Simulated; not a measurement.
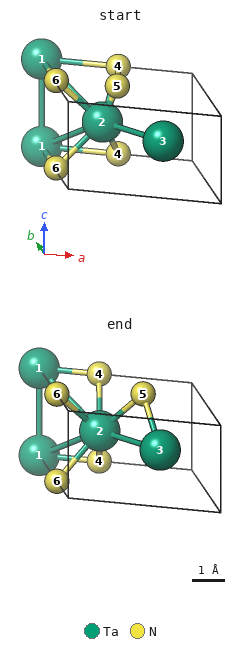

The structure of a crystal of TaN (set up in P1) before (top) and after (bottom) a relaxation, at one scale.

The picture is a ball-and-stick view of the cell of the calculation, seen slightly off an axis.

Theory: DFT PBEsol, scalar-relativistic, plane waves, PAW.

Input
```yaml
crystal:
  lattice:
    - [5.2050894135, 0.0, 0.0]
    - [-2.6025447067, 4.507739661, 0.0]
    - [0.0, 0.0, 2.903587389]
  atoms:
    - { symbol: Ta, position: [0.0109687722, -0.0309745029, 0.0135237453] }
    - { symbol: Ta, position: [0.3443021056, 0.6356921637, 0.5135237453] }
    - { symbol: Ta, position: [0.6776354389, 0.3023588304, 0.5135237453] }
    - { symbol: "N", position: [0.5109687722, -0.0309745029, 0.0135237453] }
    - { symbol: "N", position: [0.4451561389, 0.6548725146, -0.0676187265] }
    - { symbol: "N", position: [0.0109687722, 0.4690254971, 0.0135237453] }
basis:
  ecutwfc: 420
kpoints:
  mp_grid: { grid: [6, 6, 12] }
hamiltonian:
  xc: pbesol
scf:
  occupations: { method: gaussian, width: 0.15 }
output:
  forces: true
  stress: true
  eigenvalues: true
relax:
  adjacent_minimum: "off"
  f_tol: 0.01
  max_steps: 80
  cell: { stress_tol: 0.1 }
```

Command:
```bash
dft run input.yaml --threads 2 --pin off --max-ram 5120MiB --backend cpu --events-out ev --progress --plain --runs-dir out
```

Describe what moved and what it gained.

The atom that moves furthest relative to the cell is N5 (1.00 Å along [3 −1 1]). By element the largest moves are N 1.00 Å, Ta 0.20 Å. The volume changes by −1.2 %, with a = b 5.205 → 5.181 Å (−0.5 %), c 2.904 → 2.894 Å (−0.3 %). Near-neighbour distances that change, for instance: N4–N5 1.512 → 2.762 Å, Ta3–N5 3.146 → 2.153 Å, Ta2–N5 1.309 → 2.153 Å, N5–N6 1.978 → 2.762 Å. New near contacts form, among them: Ta3–N5 (2.92 → 2.15 Å), Ta3–N5 (3.15 → 2.15 Å). Bond angles that change, for instance: Ta2–N5–Ta2 142.4° → 84.5°, Ta2–N4–Ta3 180.0° → 150.3°, Ta1–N4–Ta2 90.0° → 104.9°. The space group (tolerance 0.01 Å) goes from P1 (No. 1) to P-62m (No. 189). After 9 accepted moves (10 points after the start) the energy has fallen by 4265 meV per atom. Largest force component: 54 eV/Å at the start, 0.00026 eV/Å at the end. Pressure: 105.64 GPa at the start and −0.08 GPa at the end. The SCF was repeated once at an unchanged geometry on a basis and grid sized afresh for the cell, which shifted the energy by 0.4 meV per atom at most.

Cost: the PBEsol cell relaxation behind this (6 atoms in its input) needed 4 min of wall time on 2 threads of Intel Xeon at 2.7 GHz, with a peak memory of 0.67 GiB. The host was shared with other jobs. The program was a development build.
